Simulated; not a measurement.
Read the following structure.

```cif
data_structure
_symmetry_space_group_name_H-M 'P 1'
_symmetry_Int_Tables_number 1
_cell_length_a 5.8664
_cell_length_b 3.5673
_cell_length_c 6.3427
_cell_angle_alpha 90.000
_cell_angle_beta 90.000
_cell_angle_gamma 90.000
_cell_volume 132.73
loop_
_atom_site_label
_atom_site_type_symbol
_atom_site_fract_x
_atom_site_fract_y
_atom_site_fract_z
_atom_site_occupancy
Ge1 Ge 0.18605 0.25000 0.57737 1
Ge2 Ge 0.31395 0.75000 0.07737 1
Ge3 Ge 0.68605 0.25000 0.92263 1
Ge4 Ge 0.81395 0.75000 0.42263 1
Pd1 Pd 0.00378 0.25000 0.19062 1
Pd2 Pd 0.49622 0.75000 0.69062 1
Pd3 Pd 0.50378 0.25000 0.30938 1
Pd4 Pd 0.99622 0.75000 0.80938 1
```

What crystal do these data define?

The material is GePd. The space group is Pnma (No. 62); the lattice is primitive orthorhombic. One cell contains 4 Ge, 4 Pd, 8 atoms in all. The Ge atoms are each bonded to six Pd at 2.52 to 2.68 Å. The coordination shell of Pd holds six Ge at 2.52 to 2.68 Å. Not all metal-metal contacts are counted. The bonds build a three-dimensional framework.

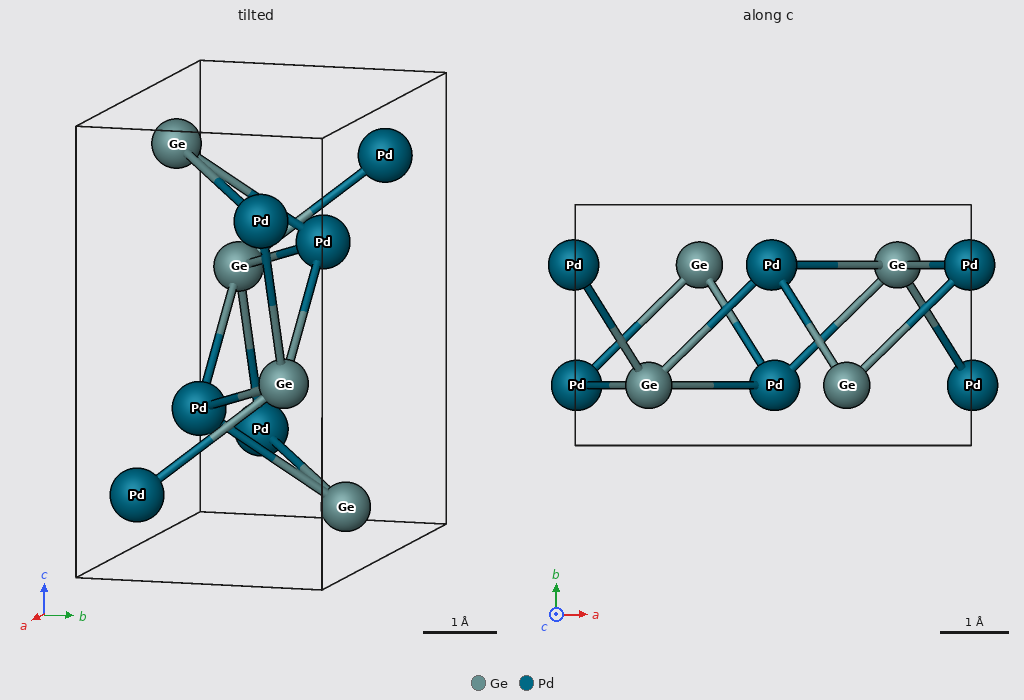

Structure drawing (ball-and-stick), viewed slightly off an axis and along the c axis. The lines enclose the conventional unit cell; boundary atoms appear with their images.

Starting structure: a structure as deposited in the Crystallography Open Database, scaled to 98.7 % of the listed volume. This is the structure after a relaxation with the program, DFT, PAW plane waves, PBE.

The run behind this (8 atoms in its input) needed 1.9 min of wall time on 2 threads of Arm Neoverse V1, with a peak memory of 0.61 GiB. Command: `dft run input.yaml --threads 2 --pin off --max-ram 2560MiB --backend cpu --events-out ev --progress --plain --runs-dir out`. The host was shared, and the program was a development build.
